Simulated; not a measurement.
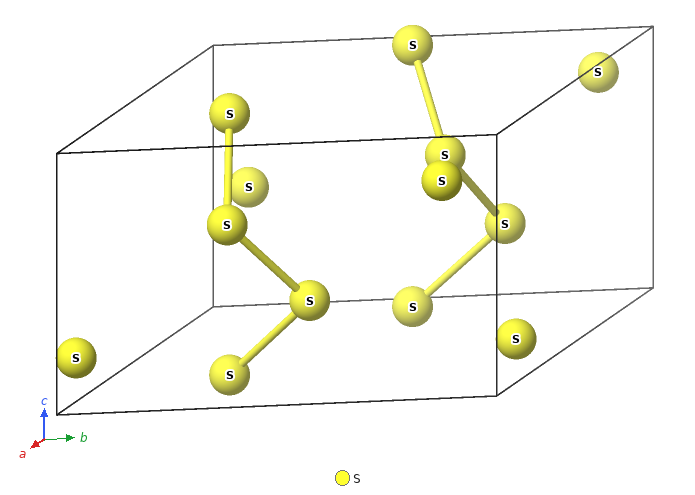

Crystal structure, ball-and-stick style, seen slightly off an axis. The frame is the conventional unit cell; atoms at its boundary are shown with their periodic copies.

### Count the atoms in the cell.

9 (sulfur), counting shared atoms by their share.

### What kind of lattice is this?

Primitive hexagonal lattice; the crystal system is trigonal.

### Give the space group.

P3_221 (No. 154), with S on 6c and S on 3b.

### To which atoms is each S bonded?

Two S in a bent arrangement.

### In how many dimensions do the bonds extend?

The bonds build S chains along [001].

The structure is a structure as deposited in the Crystallography Open Database, scaled to 102.8 % of the listed volume; no relaxation was done. It went into a calculation with the program.

At this level of theory the cell isn't at rest (force components up to 0.7 eV/Å), so its distances can differ from those at equilibrium, the more so the softer the solid.

Cost: the run behind this (9 atoms in its input) needed 97 s on one thread (processor not recorded). The program was a development build.
